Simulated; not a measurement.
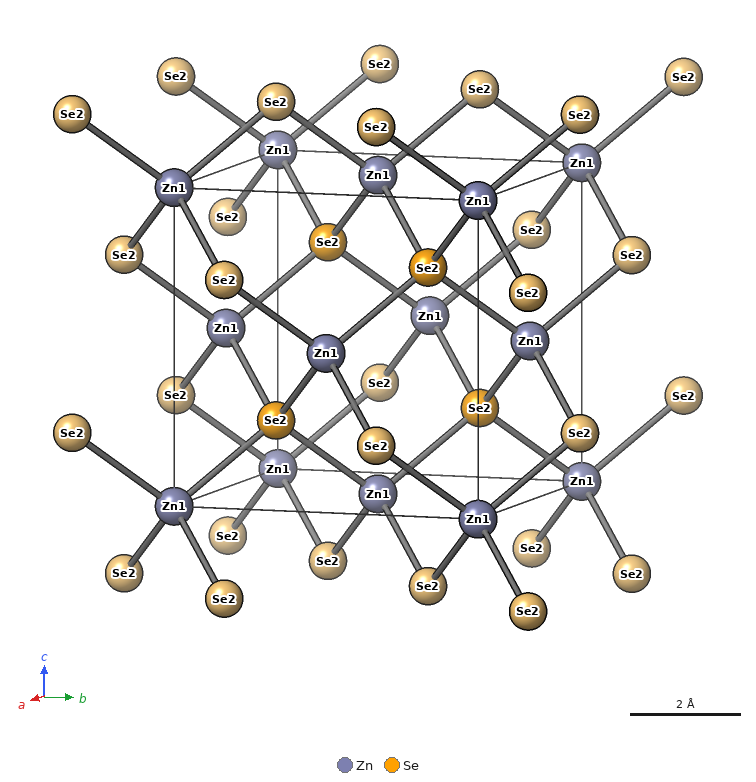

Fig. 1: The structure as given in the input (ball-and-stick view of the cell 4 times as large as that of the calculation, set on its symmetry axes, seen slightly off an axis; neighbours outside the cell are drawn fainter; atoms are numbered from 1 in the order of the input). An atom can appear more than once, as a periodic image. Near neighbours in the periodic cell (some may lie outside the picture): Zn has 4 Se at 2.53 Å; Se has 4 Zn at 2.53 Å.

## Mending a single-point calculation on ZnSe

System: ZnSe (F-43m, 2 atoms in the cell).
Method of run 1: DFT, PBE, plane waves, PAW, Ueff = 30 eV on Zn f.

The structure comes from a database or a generator, so it may or may not be a known phase. Text and figures count atoms from 1; the logs count them from 0 in places.

### Input file, run 1
```yaml
crystal:
  lattice:
    - [0.0, 2.9221289247, 2.9221289247]
    - [2.9221289247, 0.0, 2.9221289247]
    - [2.9221289247, 2.9221289247, 0.0]
  atoms:
    - { symbol: Zn, position: [0.0, 0.0, 0.0] }
    - { symbol: Se, position: [0.25, 0.25, 0.25] }
basis:
  ecutwfc: 420
kpoints:
  mp_grid: { grid: [8, 8, 8] }
hamiltonian:
  xc: pbe
  hubbard: { sites: [{ species: Zn, l: f, u_eff: 30.0 }] }
scf:
  occupations: { method: gaussian, width: 0.02 }
  max_iter: 60
output:
  forces: true
  eigenvalues: true
  stress: true
```

Command:
```bash
dft run input.yaml --threads 1 --pin off --max-ram 2560MiB --backend cpu --events-out ev --progress --plain --runs-dir out
```

Hardware: 1 thread of Arm Neoverse V1, 24 GiB of memory available, shared host.

### Output (run 1)
```
Error: inconsistent input (hamiltonian.hubbard.sites[].l, hamiltonian.hubbard.sites[].shell): the file of Zn doesn't list 4f, and it can't be added: PBE doesn't bind the shell 4f of the free atom, whose level lies at +1.11 eV. Type an atom or ion with it (hamiltonian.pseudopotentials.projection_atoms), take another file or name another shell
```

> Diagnose this run and give a change of the input that cures it.

This input holds a deliberate fault: a U on a shell that isn't there (`hamiltonian.hubbard`). The program refused the input: “inconsistent input (hamiltonian.hubbard.sites[].l, hamiltonian.hubbard.sites[].shell): the file of Zn doesn't list 4f, and it can't be added: PBE doesn't bind the shell 4f of the free atom, whose level lies at +1.11 eV …”

A run of the same system that converges differs from this input as follows (lines with − go, lines with + come):
```diff
-  hubbard: { sites: [{ species: Zn, l: f, u_eff: 30.0 }] }
-  max_iter: 60
```

### Output, shortened to warnings, some set-up lines, iterations and results (run 2)
```
Basis set: ecut = 420 eV, 941 PW (Γ), exchange–correlation on 60×60×60 points (8 copies of the dense FFT grid, shifted against one another)
Symmetry: 24 space group operations
k-points: 29 of 512 (time reversal used)
Initial density: superposition of atomic densities (neutral atoms: chi_scale 0, normalization atom), corrected by the library's trained network
[...]
SCF iter   1: F=—  HF=-8789.510130 eV  |F-HF|=—  |Δ(HF+E_count)|=         —  Δρ=8.69e-4  dr2=6.47e-4  ethr=1.77e-3  ⟨swp⟩=5.9  Hψ=2622  notcnv=0
SCF iter   2: F=—  HF=-8789.509868 eV  |F-HF|=—  |Δ(HF+E_count)|=   2.61e-4  Δρ=4.54e-4  dr2=5.59e-5  ethr=2.31e-6  ⟨swp⟩=2.7  Hψ=1242  notcnv=0
SCF iter   3: F=—  HF=-8789.509902 eV  |F-HF|=—  |Δ(HF+E_count)|=   3.40e-5  Δρ=1.99e-4  dr2=1.35e-5  ethr=2.00e-7  ⟨swp⟩=2.0  Hψ=754  notcnv=0
SCF iter   4: F=—  HF=-8789.509909 eV  |F-HF|=—  |Δ(HF+E_count)|=   6.51e-6  Δρ=8.88e-5  dr2=2.05e-6  ethr=4.82e-8  ⟨swp⟩=2.0  Hψ=755  notcnv=0
SCF iter   5: F=—  HF=-8789.509917 eV  |F-HF|=—  |Δ(HF+E_count)|=   7.95e-6  Δρ=1.09e-5  dr2=8.78e-8  ethr=7.32e-9  ⟨swp⟩=2.0  Hψ=783  notcnv=0
SCF iter   6: F=-8789.509917 eV  HF=-8789.509917 eV  |F-HF|=1.34e-8  |Δ(HF+E_count)|=   1.21e-8  Δρ=4.24e-6  dr2=6.28e-9  ethr=3.13e-10  ⟨swp⟩=5.1  Hψ=2335  notcnv=0
SCF 1 converged in 6 iterations: F = -8789.509917 eV  dr2 = 6.28e-9
SCF converged after 6 iterations
Free energy (F): -8789.509917 eV
Harris-Foulkes:  -8789.509917 eV  (|F-HF|=1.34e-8)
Internal energy: -8789.509917 eV  (E = F + TS)
E sigma→0 (E₀):  -8789.509917 eV
Fermi energy:    6.046403 eV
--- Per-component energies (eV) ---
  E_band       = -408.461290
  E_kinetic    = 248.074928
  E_local      = -4527.831958  (includes V_loc(G=0)·N_el)
  E_nonlocal   = 19.244732
  E_hartree    = 2090.415903
  E_xc         = -240.249235
  E_vxc        = -148.605464  (∫ρ·V_xc dr)
  E_paw        = -3740.468037  (= ΣΔE_a)
  E_vpaw       = -180.174846  (= ΣTr[D̂ρ^β])
  E_aug_tail   = -0.000958  (compensation charges beyond the density's cutoff)
  E_ewald      = -2638.695292
  E_smearing   = -0.000000  (= −TS)
  E_closure    = -0.000000  (closes the sum)
  Σ components = -8789.509917   (vs F -8789.509917, Δ=0.00e0)
--- Forces (eV/Å), atoms counted from 1 ---
  atom   1  Zn     0.00000000    -0.00000000    -0.00000000
  atom   2  Se    -0.00000000     0.00000000     0.00000000
  max |Σ_I F_I| component: 1.43e-16 eV/Å
--- Stress (GPa, compression-positive) ---
       -2.868223      -0.000000       0.000000
        0.000000      -2.868223       0.000000
       -0.000000       0.000000      -2.868223
  P = ⅓ Tr σ = -2.8682 GPa (-28.682 kbar)
```

### The two runs side by side

```csv
quantity,run 1,run 2
outcome,refused,converged
free energy per atom (eV),–,−4394.7550
gap on the mesh (eV),–,0.93
pressure (GPa),–,−2.87
volume per atom (Å³),–,24.95
largest force (eV/Å),–,0.000
SCF iterations,–,6
irreducible k-points,–,29
plane waves at Γ,–,941
```
